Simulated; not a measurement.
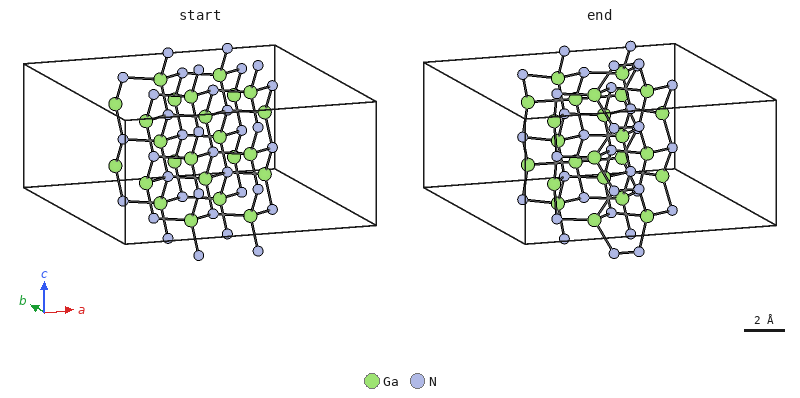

The structure of a wire of composition GaN before (left) and after (right) a relaxation, at one scale.

A ball-and-stick model of the 2 repeat of the cell, with the vacuum cut short (origin shifted), seen slightly off an axis.

Case: wire along [1 1 0], 20 atoms a period.

Theory: DFT PBEsol, scalar-relativistic, plane waves, PAW. Settings: plane-wave cutoff 420 eV; k-point mesh 1 × 1 × 10; occupations gaussian; smearing width 0.05 eV; collinear spin; cell relaxed at fixed a, b, alpha, beta, gamma; force threshold 0.02 eV/Å; at most 45 steps.

Summarise the run.

Answer. The energy falls by 6.323 eV per cell of the calculation in 13 accepted moves (17 points after the start). Largest force component: 2.8 eV/Å at the start, 0.016 eV/Å at the end. The line search rejected the trial steps at points 10, 13, 15 of the run, counted from 0. At 1 point the geometry stayed and the basis and grid were re-selected for the new cell (energy shift of 8.9 meV per cell of the calculation at most each time). The largest moves relative to the structure's centre, 0.96 Å, are those of N atoms. By element the largest moves are N 0.96 Å, Ga 0.66 Å. Along the periodic axis the drawn cell goes c 6.361 → 6.437 Å (+1.2 %). Some distances before and after: N–N 3.181 → 1.338 Å, Ga–Ga 3.181 → 2.520 Å, Ga–N 1.948 → 1.862 Å, Ga–N 1.948 → 2.018 Å. New near contacts form: Ga–Ga (3.18 → 2.52 Å), N–N (3.18 → 1.34 Å). Among the angles between lasting bonds that change: Ga–N–Ga 109.5° → 90.5°, N–Ga–N 109.5° → 92.0°, Ga–N–Ga 109.5° → 124.6°. The program noted that the starting moments weren't kept.

Timing: the PBEsol cell relaxation behind this (20 atoms in its input) needed 11 min (wall time) on 4 threads of Intel Xeon 6975P-C (Granite Rapids), with a peak memory of 2.6 GiB. Command: `dft run input.yaml --threads 4 --pin off --max-ram 11264MiB --backend cpu --events-out ev --progress --plain --runs-dir out`. The host was shared with other jobs. The program was a development build.
